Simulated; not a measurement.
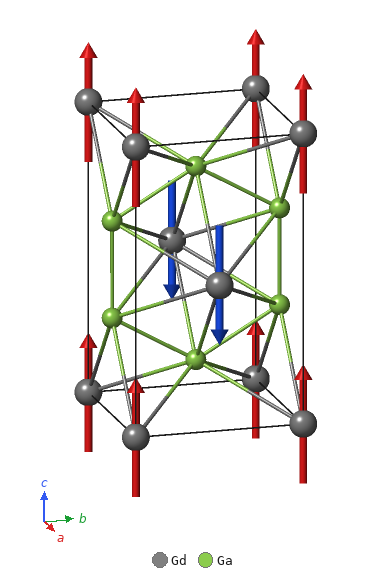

An orthographic ball-and-stick view of the structure, slightly off an axis. Lines trace the edges of the cell (the run's own, in a reduced setting). Arrows are the site magnetic moments above 0.25 μB; longer means larger, and red and blue are up and down (without spin-orbit coupling the axis itself is arbitrary).

This is the lowest state found for GdGa₂. Setup: DFT, PAW plane waves, PBE+U; E_cut = 420 eV, k-points about 0.28 Å⁻¹ apart, Gaussian smearing of 0.17 eV, U_eff = 4.89 eV on Gd f, collinear spins.

Question: What order do the moments form, and how large are they?

Answer: Antiferromagnetic (within this cell). Site moments: 1 Gd +7.2 μB and 1 Gd −7.2 μB. The net spin moment of the whole cell is 0.0 μB.

Its origin is a structure as deposited in the Crystallography Open Database, scaled to 103.1 % of the listed volume. The atoms were relaxed in a fixed cell with DFT, PAW plane waves, PBE+U.

Cost: the run behind this (6 atoms in its input) took 6.1 min of wall time on 2 threads of Arm Neoverse V1. Launch command: `dft run input.yaml --threads 2 --pin off --max-ram 4096MiB --backend cpu --events-out ev --progress --plain --runs-dir out`. The host was shared, and the program was a development build.
